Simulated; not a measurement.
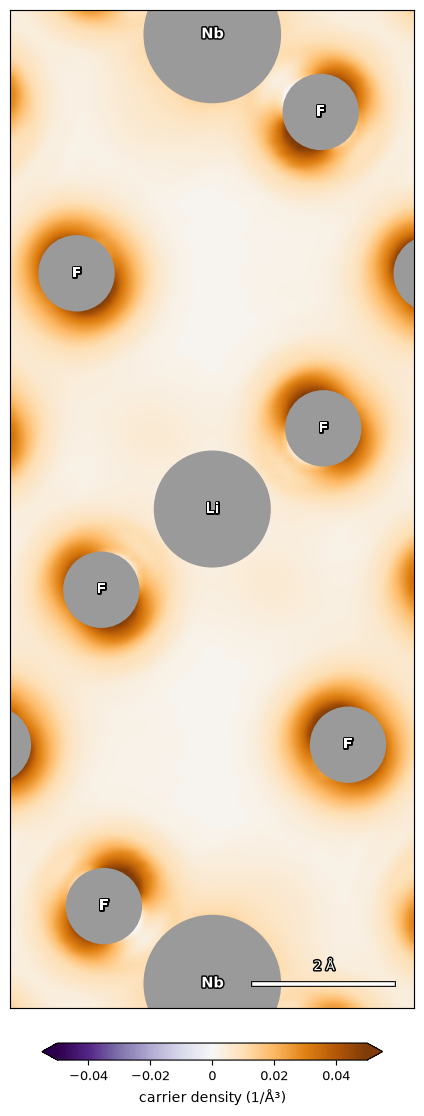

Figure. LiNbF6. Where the hole sits when 0.25 electron is taken from the 8-atom cell of the calculation (uniform compensating background, atoms fixed); the change of density for each carrier, counted positive where the carrier is: a map on the (100) plane of the conventional cell, with grey discs over the atomic cores. Cores are masked to 0.8 Å (Li), 1.0 Å (Nb) and 0.6 Å (F).

Space group R-3; not relaxed (largest force 0.8 eV/Å); the calculation finds a residual pressure of about −3 GPa at this fixed cell. The cell comes from a database of computed structures, not from a measurement.

Theory: DFT PBEsol, scalar-relativistic, plane waves, PAW.

Core electrons are frozen (PAW), so the fields are smoothed inside the atomic spheres.

Question: Describe the change of density.

Answer: Summed over atomic cells sized by the Bader volumes, the hole divides as F about 95 %, Nb little and Li little; these cells fill under 10 % (Li), 10 % (Nb) and 90 % (F) of the volume.
- Over the whole cell, outside the cores, it is densest at the edge of the masked core of F.
- The counter-flow of charge adds up to under 0.1 e for each carrier.
- These are shares of the net change, screening included; the states that take the carrier can be more concentrated.

Time and hardware: two timed runs behind this (inputs of 8 atoms) needed 52 s of wall time each, on 2 threads of Arm Neoverse N1. Launch command: `dft run input.yaml --threads 2 --pin off --max-ram 4096MiB --backend cpu --events-out ev --progress --plain --runs-dir out`. The hosts were shared with other jobs. The program was a development build.
